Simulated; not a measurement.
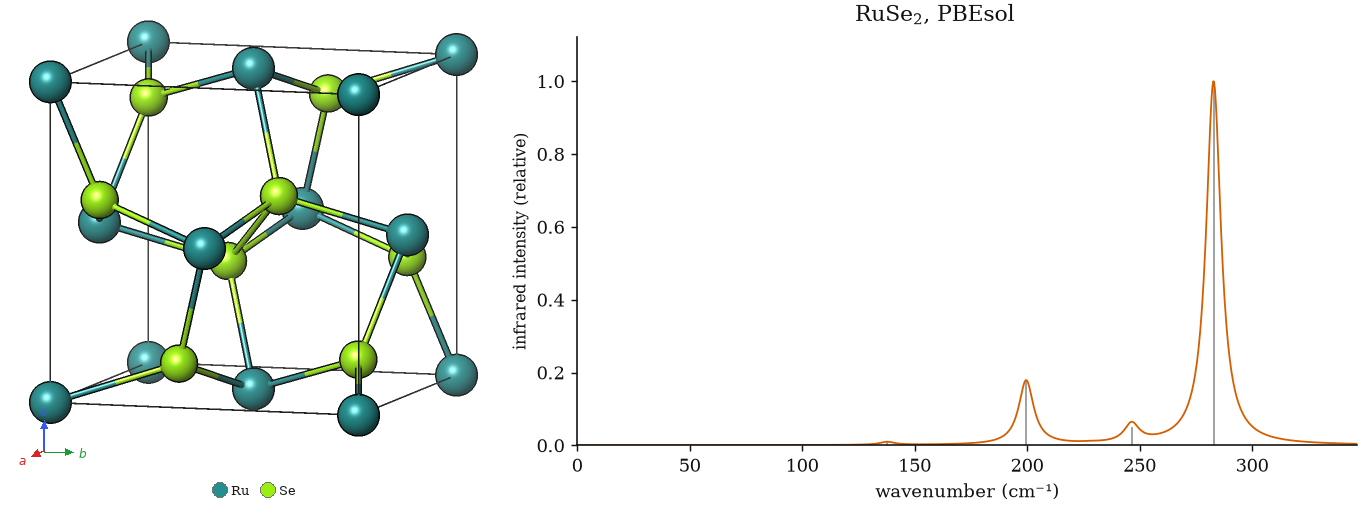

Computed with an electronic-structure code: perturbation theory at the zone centre of a relaxed insulator, optical modes (intensities summed over a level), dielectric tensors and Born charges, a negative frequency is imaginary, spin-unpolarised plane waves. Level: PBEsol.

```
            setting   value
periodic directions       3
         potentials     PAW
        wave cutoff  420 eV
             k mesh   4×4×4
```

The given structure:
```
CELL_PARAMETERS angstrom
5.91715 0.00000 0.00000
0.00000 5.91715 0.00000
0.00000 0.00000 5.91715
ATOMIC_POSITIONS crystal
Ru 0.00000 0.50000 0.50000
Ru 0.50000 0.50000 0.00000
Ru 0.50000 0.00000 0.50000
Ru 0.00000 0.00000 0.00000
Se 0.37875 0.12125 0.87875
Se 0.12125 0.87875 0.37875
Se 0.87875 0.37875 0.12125
Se 0.62125 0.62125 0.62125
Se 0.37875 0.37875 0.37875
Se 0.12125 0.62125 0.87875
Se 0.87875 0.12125 0.62125
Se 0.62125 0.87875 0.12125
```

**Figure.** Infrared spectrum of the zone-centre phonons for RuSe₂, space group Pa-3 (No. 205). Lines are broadened by Lorentzians of 8 cm⁻¹ full width; the spectrum is scaled to its strongest line. These are zero-field (TO) frequencies; inactive modes don't show. The conventional cell is drawn beside the plot.

The strongest infrared line is at 282.9 cm⁻¹, followed by 199.6 (18 % of it).

Note: response not fully shown to be converged on the k mesh.

Input of the run:
```
crystal:
  lattice:
    - [5.9171541346, 0.0, 0.0]
    - [0.0, 5.9171541346, 0.0]
    - [0.0, 0.0, 5.9171541346]
  atoms:
    - { symbol: Ru, position: [0.0, 0.5, 0.5] }
    - { symbol: Ru, position: [0.5, 0.5, 0.0] }
    - { symbol: Ru, position: [0.5, 0.0, 0.5] }
    - { symbol: Ru, position: [0.0, 0.0, 0.0] }
    - { symbol: Se, position: [0.3787453282, 0.1212546718, 0.8787453282] }
    - { symbol: Se, position: [0.1212546718, 0.8787453282, 0.3787453282] }
    - { symbol: Se, position: [0.8787453282, 0.3787453282, 0.1212546718] }
    - { symbol: Se, position: [0.6212546718, 0.6212546718, 0.6212546718] }
    - { symbol: Se, position: [0.3787453282, 0.3787453282, 0.3787453282] }
    - { symbol: Se, position: [0.1212546718, 0.6212546718, 0.8787453282] }
    - { symbol: Se, position: [0.8787453282, 0.1212546718, 0.6212546718] }
    - { symbol: Se, position: [0.6212546718, 0.8787453282, 0.1212546718] }
kpoints:
  mp_grid: { grid: [4, 4, 4] }
hamiltonian:
  xc: pbesol
scf:
  occupations: { method: fixed }
phonons:
  method: dfpt
  dielectric: true
  qpoints: [[0, 0, 0]]
  rigid_motions: translations
```

Command:
```bash
dft run input.yaml --threads 4 --pin off --max-ram 7372MiB --backend cpu --events-out ev --progress --plain --runs-dir out
```

Time and hardware: the PBEsol phonon run behind this took 7 min (wall time) on 4 threads of Arm Neoverse N1, with a peak memory of 3.6 GiB. The host was shared, so the time is rough. The program was a development build.
